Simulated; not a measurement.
System: TiCo₂, space group Fd-3m (No. 227).

The given structure:
```
CELL_PARAMETERS angstrom
0.00000 3.34369 3.34369
3.34369 0.00000 3.34369
3.34369 3.34369 0.00000
ATOMIC_POSITIONS crystal
Ti 0.50000 0.50000 0.50000
Ti 0.75000 0.75000 0.75000
Co 0.12500 0.12500 0.12500
Co 0.62500 0.12500 0.12500
Co 0.12500 0.12500 0.62500
Co 0.12500 0.62500 0.12500
```

Input of one of the runs behind the figure:
```
crystal:
  lattice:
    - [0.0, 3.3767951537, 3.3767951537]
    - [3.3767951537, 0.0, 3.3767951537]
    - [3.3767951537, 3.3767951537, 0.0]
  atoms:
    - { symbol: Ti, position: [0.5, 0.5, 0.5], spin: -0.71 }
    - { symbol: Ti, position: [0.75, 0.75, 0.75], spin: -0.71 }
    - { symbol: Co, position: [0.125, 0.125, 0.125], spin: 1.69 }
    - { symbol: Co, position: [0.625, 0.125, 0.125], spin: 1.69 }
    - { symbol: Co, position: [0.125, 0.125, 0.625], spin: 1.69 }
    - { symbol: Co, position: [0.125, 0.625, 0.125], spin: 1.69 }
basis:
  ecutwfc: 500
kpoints:
  mp_grid: { grid: [10, 10, 10] }
hamiltonian:
  xc: r2scan
scf:
  occupations: { method: gaussian, width: 0.1 }
output:
  forces: true
  stress: true
  eigenvalues: true
  populations: true
magnetization:
  spin_polarized: true
```

Command:
```bash
dft run input.yaml --threads 1 --pin off --max-ram 2560MiB --backend cpu --events-out ev --progress --plain --runs-dir out
```

Computed with an electronic-structure code: third-order Birch-Murnaghan fit to density functional energies at scaled volumes of the given relaxed cell, shape and atoms relaxed at each volume (as far as symmetry leaves them free); energies count from the fitted minimum; plane waves with PAW datasets, Γ-centred k mesh. Level: r2SCAN, collinear spin. The state reached is ferrimagnetic.

- wave cutoff: 500 eV
- k mesh: 10×10×10
- occupations: Gaussian
- smearing width: 0.1 eV

Predict the energy above the minimum and pressure against volume. The volume takes the values 11.340, 11.713, 12.087, 12.461, 12.835, 13.209, 13.707 Å³/atom.

A third-order Birch–Murnaghan fit gives V0 = 12.46 Å³/atom, B0 = 180 GPa and B′ = 4.2. The energy above the minimum is 67.1 meV/atom at volume 11.340 Å³/atom and 58.8 meV/atom at 13.707 Å³/atom; the lowest computed point is at volume 12.461 Å³/atom (−0.1 meV/atom), in a single well. The pressure falls from 20.14 GPa at volume 11.340 Å³/atom to −13.80 GPa at 13.707 Å³/atom, and changes sign near 12.46 Å³/atom. The solid is metallic at every point.

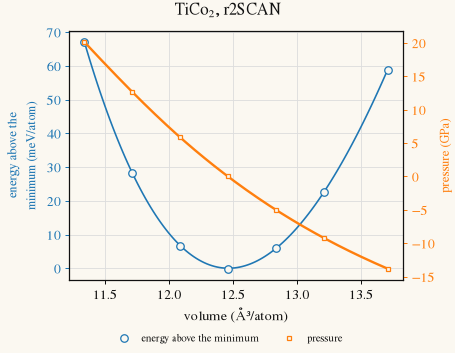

Limits of the calculation: state may not be the lowest.

Wall times with 6 atoms in the input, where recorded: r2SCAN single point (4 runs), 3.8 to 4.7 min each on one thread of Intel Xeon at 2.5 GHz (Skylake/Cascade Lake); r2SCAN cell relaxation, 8.3 min on one thread of AMD EPYC 7R43 (Zen 3). The times give a sense of scale, and aren't a controlled comparison. The hosts were shared, so the times are rough. The program was a development build.
